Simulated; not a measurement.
```xyz
48
Lattice="13.0341 0.0000 0.0000 0.0000 13.0341 0.0000 0.0000 0.0000 5.2481" Properties=species:S:1:pos:R:3 pbc="T T T"
Si    4.9699    2.7399    0.0000
Si   11.4869    9.2569    2.6240
Si   10.2942    4.9699    0.0000
Si    3.7771   11.4869    2.6240
Si    2.7399    8.0642    0.0000
Si    9.2569    1.5471    2.6240
Si    4.9699   10.2942    0.0000
Si   11.4869    3.7771    2.6240
Si    8.0642    2.7399    0.0000
Si    1.5471    9.2569    2.6240
Si    1.5471    3.7771    2.6240
Si    8.0642   10.2942    0.0000
Si    2.7399    4.9699    0.0000
Si    9.2569   11.4869    2.6240
Si    3.7771    1.5471    2.6240
Si   10.2942    8.0642    0.0000
O     4.6551    1.8619    3.9361
O    11.1721    8.3789    1.3120
O     4.6551   11.1721    1.3120
O    11.1721    4.6551    3.9361
O     8.3789    1.8619    1.3120
O     1.8619    8.3789    3.9361
O     1.8619    4.6551    1.3120
O     8.3789   11.1721    3.9361
O     1.8619    4.6551    3.9361
O     8.3789   11.1721    1.3120
O     1.8619    8.3789    1.3120
O     8.3789    1.8619    3.9361
O    11.1721    4.6551    1.3120
O     4.6551   11.1721    3.9361
O     4.6551    1.8619    1.3120
O    11.1721    8.3789    3.9361
O     6.5170    3.1678    0.0000
O     0.0000    9.6848    2.6240
O     3.3492    0.0000    2.6240
O     9.8663    6.5170    0.0000
O     3.1678    6.5170    0.0000
O     9.6848    0.0000    2.6240
O     0.0000    3.3492    2.6240
O     6.5170    9.8663    0.0000
O     4.0830    4.0830    0.0000
O    10.6001   10.6001    2.6240
O     8.9510    4.0830    0.0000
O     2.4340   10.6001    2.6240
O     4.0830    8.9510    0.0000
O    10.6001    2.4340    2.6240
O     2.4340    2.4340    2.6240
O     8.9510    8.9510    0.0000
```

Space group I4/mmm; a cell that goes back to a database of computed crystals (as listed there, or changed since), not necessarily the ambient phase.

Computed with DFT r2SCAN, scalar-relativistic, plane waves, PAW.

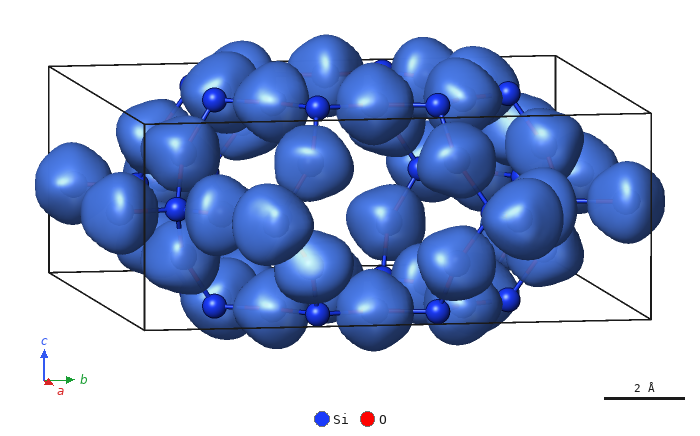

SiO₂. Isosurface of the electron localisation function at 0.65 (blue), seen slightly off an axis. Core shells and regions of very low density are left out. Sticks mark near contacts.

Q: Describe the localisation domains.

A: The ELF exceeds this value in 32 regions on O in which the atom's valence shell and bonds are merged, counted in one cell of 48 atoms. Any copies at cell faces, edges or corners count once. Along the contacts the grid gives the following. Si–O (1.61 Å): the ELF peaks at about 0.85 between the atoms, as expected for a short, strongly polar bond.

Time and hardware: the r2SCAN single point behind this (24 atoms in its input) took 19 s (wall time) on 4 threads of AMD EPYC 9R45 (Zen 5), with a peak memory of 3.3 GiB. Command: `dft run input.yaml --threads 4 --pin off --max-ram 10240MiB --backend cpu --events-out ev --progress --plain --runs-dir out`. The host was shared, and the program was a development build.
